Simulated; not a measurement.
System: SnSe.

Input file:

```
crystal:
  lattice:
    - [4.2860948229, 0.0, 0.0]
    - [0.0, 4.2860948229, 0.0]
    - [0.0, 0.0, 10.9898489716]
  atoms:
    - { symbol: Sn, position: [0.47525346, -0.02474654, 0.3713940265] }
    - { symbol: Sn, position: [-0.02474654, 0.47525346, 0.6286059735] }
    - { symbol: Se, position: [0.5, 0.0, 0.6150878825] }
    - { symbol: Se, position: [0.0, 0.5, 0.3849121175] }
basis:
  ecutwfc: 500
kpoints:
  mp_grid: { grid: [6, 6, 4] }
hamiltonian:
  xc: r2scan
scf:
  occupations: { method: gaussian, width: 0.05 }
output:
  forces: true
  stress: true
  eigenvalues: true
  write_density: true
  write_potential: true
  elf: true
  volumetric_format: npy
```

Command:

```sh
dft run input.yaml --threads 1 --pin off --max-ram 2560MiB --backend cpu --events-out ev --progress --plain --runs-dir out
```

Below, planes, directions and counts refer to the conventional cell (a = 10.99 Å, b = 6.06 Å, c = 6.06 Å, α = 90.00°, β = 90.00°, γ = 90.00°).

Space group Aem2; a structure from a database of computed crystals, not necessarily the ambient phase; changed on purpose from its base cell (all Sn atoms moved -0.150 Å, as atom 1 along Cartesian [1 1 0]).

Method: DFT r2SCAN, scalar-relativistic, plane waves, PAW.

Predict the valence pseudo-density and electron localisation function between the atoms.

Answer. Sn–Se (2.68 Å): ρ at the midpoint is about 0.42 e/Å³; the ELF is about 0.60 at the midpoint.

Does the calculation give a band gap?

Answer. It is gapped, with a Kohn–Sham gap of 1.8 eV on the k-point mesh, an upper bound to the gap of this method.

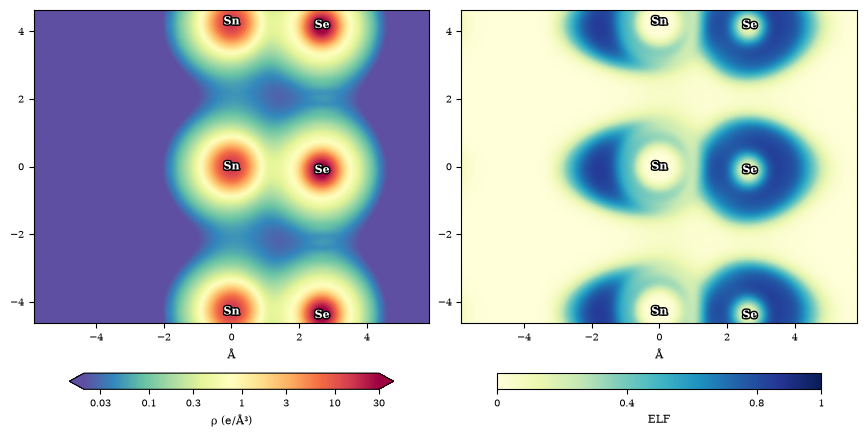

Computed valence pseudo-density and electron localisation function on the (011) plane of the conventional cell, in this order. 

The density is the valence pseudo-density of a PAW calculation; it isn't the true density close to the nuclei.

The r2SCAN single point behind this (4 atoms in its input) needed 37 s of wall time on one thread of Intel Xeon Platinum 8488C (Sapphire Rapids), with a peak memory of 0.86 GiB. The host was shared with other jobs. The program was a development build.
